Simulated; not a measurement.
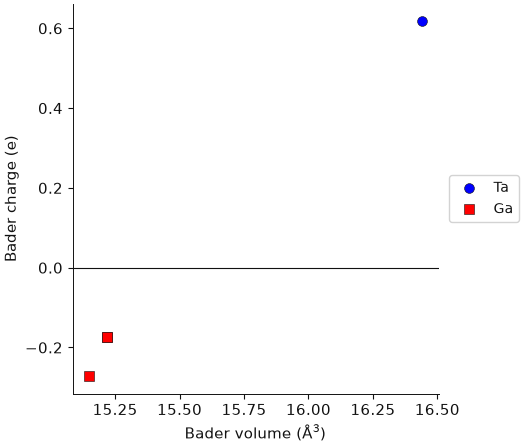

Bader charges of the atoms (positive: electrons lost), against the volumes of their basins.

Structure: TaGa3, space group I4/mmm, 4 atoms in the cell, a database entry, rescaled.

Level of theory: DFT with PBE, PAW plane waves, no spin polarisation, 10×10×10 k mesh, 420 eV cutoff, Fermi-Dirac smearing of 0.1 eV.

> Which way does charge flow, and how much?

The Bader charges are Ta +0.62 e and Ga from −0.27 to −0.17 e. Electrons move from Ta to Ga, 0.6 e a cell.

> Which atoms take the most room?

Ta has the largest basins, 16.4 Å³ on average, and Ga the smallest, 15.2 Å³.

Spin-orbit coupling is left out, which matters for Ta.

Run time: the run behind this (4 atoms in its input) took 85 s (wall time) on one thread (processor not recorded). The program was a development build.
